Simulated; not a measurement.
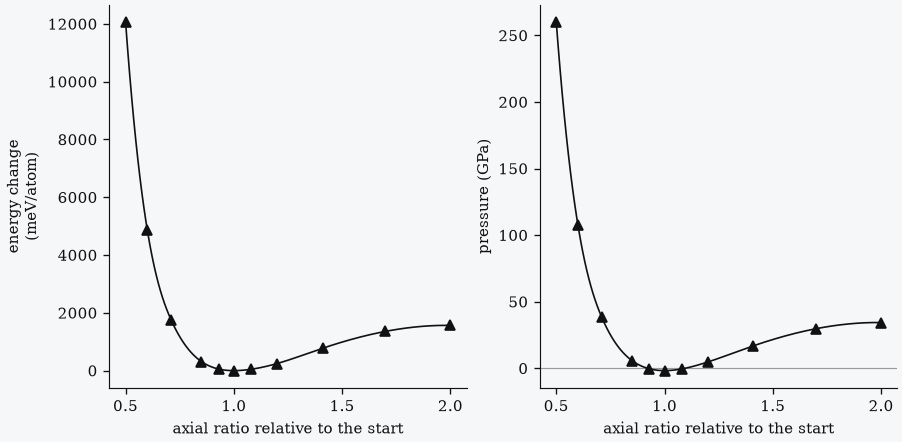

**Figure.** Energy change and pressure against relative axial ratio for W, space group Im-3m (No. 229).

The energy change is 12067 meV/atom at relative axial ratio 0.50 and 1565 meV/atom at 2.00; the lowest computed point is at relative axial ratio 1.00 (0 meV/atom). The pressure goes from 260 GPa at relative axial ratio 0.50 to 34 GPa at 2.00, not monotonically, with a low of −2 GPa at 1.00, and changes sign near 0.93 and 1.09.

Computed with an electronic-structure code: deformation of a crystal at fixed volume, lengths along the axis scaled against those across it, fractional coordinates fixed, by plane-wave density functional theory with PAW datasets, free energies less that of the undisturbed cell, pressure positive in compression; scalar-relativistic. Level: PBE, no spin polarisation.

- wave cutoff: 420 eV
- k mesh: 24×24×24
- occupations: Fermi–Dirac
- smearing width: 0.4 eV
- k shift: (0, 0, 0) (mesh steps)
- start: as given
- path: trigonal
- axis direction: (0.5774, 0.5774, 0.5774) (Cartesian unit vector)

Structure:
```
CELL_PARAMETERS angstrom
-1.59730 1.59730 1.59730
1.59730 -1.59730 1.59730
1.59730 1.59730 -1.59730
ATOMIC_POSITIONS crystal
W 0.00000 0.00000 0.00000
```

Keep in mind: atoms far too close at some points of the scan; reference crystal is not relaxed; wide smearing.

Time and hardware: 11 of the runs behind this (PBE single point) needed 3.2 to 17 s of wall time each (median 11 s), on one thread of AMD EPYC 7R43 (Zen 3). Launch command: `dft run input.yaml --threads 1 --pin off --max-ram 2560MiB --backend cpu --events-out ev --progress --plain --runs-dir out`. The hosts were shared with other jobs. The program was a development build.
